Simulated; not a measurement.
Al18As18N (cell charge −2, with a compensating background) (cell with a defect)

```
CELL_PARAMETERS angstrom
6.06248 -3.50017 6.64117
0.00000 7.00035 6.64117
-6.06248 -3.50017 6.64117
ATOMIC_POSITIONS crystal
Al 0.22211 0.22665 0.55924
Al 0.88467 0.56954 0.54391
Al 0.55752 0.22511 0.22642
Al 0.88052 0.22796 0.88323
Al 0.23571 0.54340 0.23241
Al 0.54919 0.88940 0.56275
Al 0.90946 0.90771 0.19994
Al 0.54650 0.56652 0.88775
Al 0.19962 0.91145 0.90698
Al 0.61106 0.28558 0.61168
Al 0.27605 0.61996 0.61335
Al 0.94564 0.28419 0.28010
Al 0.27887 0.28347 0.94602
Al 0.61718 0.62339 0.27688
Al 0.94128 0.95063 0.61373
Al 0.27554 0.95355 0.27704
Al 0.94005 0.59853 0.93552
Al 0.61356 0.95038 0.94463
As 0.34666 0.35470 0.68184
As 0.01146 0.68547 0.67587
As 0.68116 0.35634 0.34761
As 0.01297 0.33786 0.01360
As 0.34996 0.68734 0.34775
As 0.67751 0.02051 0.68133
As 0.01243 0.02214 0.35306
As 0.67878 0.68501 0.00988
As 0.35254 0.02252 0.01375
As 0.73204 0.41940 0.73166
As 0.38185 0.75085 0.75135
As 0.07103 0.40371 0.40925
As 0.40967 0.40192 0.07059
As 0.73849 0.76035 0.39337
As 0.06498 0.08027 0.73226
As 0.40233 0.07496 0.40686
As 0.04131 0.67063 0.11024
As 0.73203 0.07884 0.06901
N 0.06092 0.86777 0.05685
```

The program warned that a starting moment wasn't kept; spin-polarised, but the moments vanished.

The calculation used DFT PBE, scalar-relativistic, plane waves, PAW.

### What will maps of the valence pseudo-density and electron localisation function show?

Al–N (1.80 Å): the density is about 0.81 e/Å³ at the midpoint; the ELF peaks at about 0.90 between the atoms.
As–N (1.90 Å): the density is about 0.91 e/Å³ at the midpoint; the ELF peaks at about 0.75 between the atoms.
Al–As (2.49 Å): the density is about 0.46 e/Å³ at the midpoint; the ELF peaks at about 0.90 between the atoms.
Al–As (2.52 Å): ρ is about 0.43 e/Å³ halfway; the ELF peaks at about 0.90 between the atoms.

### Does the calculation give a band gap?

It has no gap at the Fermi level in this calculation.

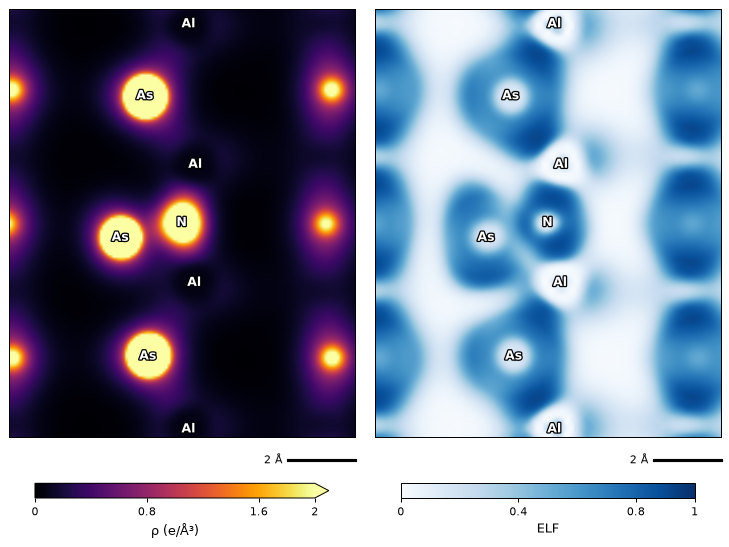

Computed valence pseudo-density and electron localisation function on the (101) plane of the calculation cell, in this order. Atoms just off the plane (Al, 0.8 Å away and As, 0.6 Å away) can leave unmarked features too.

The PBE relaxation behind this (37 atoms in its input) needed 3.6 min on 4 threads of Intel Xeon 6975P-C (Granite Rapids), with a peak memory of 3.6 GiB. Launch command: `dft run input.yaml --threads 4 --pin off --max-ram 10240MiB --backend cpu --events-out ev --progress --plain --runs-dir out`. The host was shared with other jobs. The program was a development build.
